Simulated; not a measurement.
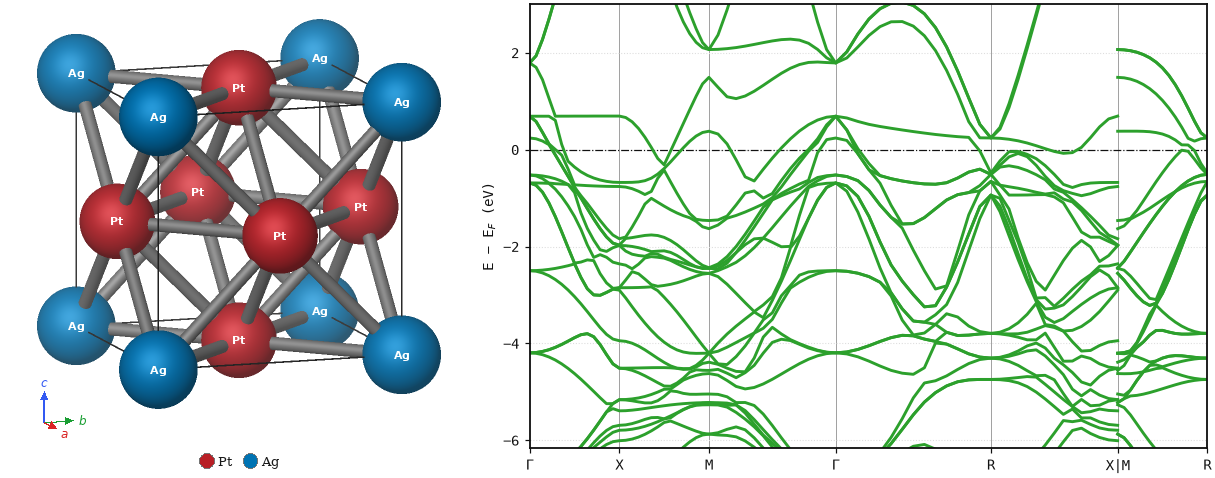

Band structure of Pt₃Ag, space group Pm-3m (No. 221), 4 atoms in the cell (cubic a = 3.900 Å), beside the structure. Level of theory: PBEsol, built-in PAW earlier set, no spin polarisation, no spin-orbit coupling, 7×7×7 k mesh, 570 eV cutoff, Fermi-Dirac smearing of 0.05 eV. Energies are counted from the Fermi level.

A metal: bands cross the Fermi level along this path. At X the nearest levels lie 0.68 eV below and 0.69 eV above the Fermi level.

Spin-orbit coupling is left out, which matters for Pt. The PAW data sets were made with another functional. The cell is at 8 GPa in this functional. Bands are joined in order of energy, so crossings between the computed points show as kinks or gaps.

The PBEsol band structure behind this (4 atoms in its input) needed 12 s of wall time on 2 threads of Arm Neoverse V1, with a peak memory of 0.43 GiB. The host was shared with other jobs. The program was a development build.
